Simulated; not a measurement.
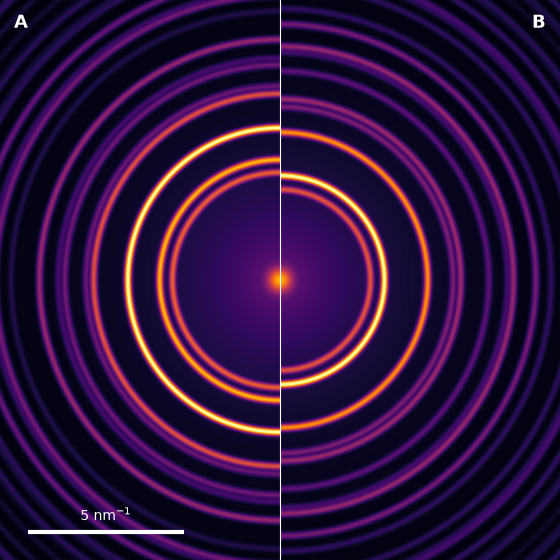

Simulated electron diffraction rings at 100 kV (λ = 0.0370 Å), scale in nm⁻¹ (radius = 1/d), for a fine-grained powder without texture. Kinematic intensities with B = 0.8 Å² for all atoms, without multiple scattering; brightness goes as intensity to the power 0.5, clipped at the top. Reflections closer than the ring width show as one ring. The left and right halves show two different samples, each scaled to its strongest ring.

Structure 1:
```cif
data_structure
_symmetry_space_group_name_H-M 'P6_3/mmc'
_symmetry_Int_Tables_number 194
_cell_length_a 3.3400
_cell_length_b 3.3400
_cell_length_c 5.7850
_cell_angle_alpha 90.000
_cell_angle_beta 90.000
_cell_angle_gamma 120.000
_cell_volume 55.89
loop_
_atom_site_label
_atom_site_type_symbol
_atom_site_symmetry_multiplicity
_atom_site_Wyckoff_symbol
_atom_site_fract_x
_atom_site_fract_y
_atom_site_fract_z
_atom_site_occupancy
V1 V 2 a 0.00000 0.00000 0.00000 1
S1 S 2 c 0.33333 0.66667 0.25000 1
```

Structure 2:
```
CELL_PARAMETERS angstrom
5.95700 0.00000 0.00000
0.00000 5.95700 0.00000
0.00000 0.00000 5.95700
ATOMIC_POSITIONS crystal
Eu 0.00000 0.00000 0.00000
S 0.50000 0.00000 0.00000
Eu 0.00000 0.50000 0.50000
S 0.50000 0.50000 0.50000
Eu 0.50000 0.00000 0.50000
S 0.00000 0.00000 0.50000
Eu 0.50000 0.50000 0.00000
S 0.00000 0.50000 0.00000
```

All cells are input geometries of electronic-structure calculations (not necessarily at equilibrium).

Question: Which structure gives which half?

Answer: Half A is structure 1 (VS): 100/002 at 3.46 nm⁻¹ (d = 2.89 Å), 101 at 3.87 nm⁻¹ (d = 2.59 Å), 102 at 4.89 nm⁻¹ (d = 2.05 Å), 110 at 5.99 nm⁻¹ (d = 1.670 Å).
Half B is structure 2 (EuS): 111 at 2.91 nm⁻¹ (d = 3.44 Å), 200 at 3.36 nm⁻¹ (d = 2.98 Å), 220 at 4.75 nm⁻¹ (d = 2.11 Å), 311 at 5.57 nm⁻¹ (d = 1.796 Å).

Of two timed runs behind this (inputs of 4 atoms), the shorter took 7.8 s of wall time and the longer 14 s, on 2 threads (processor not recorded). The program was a development build.
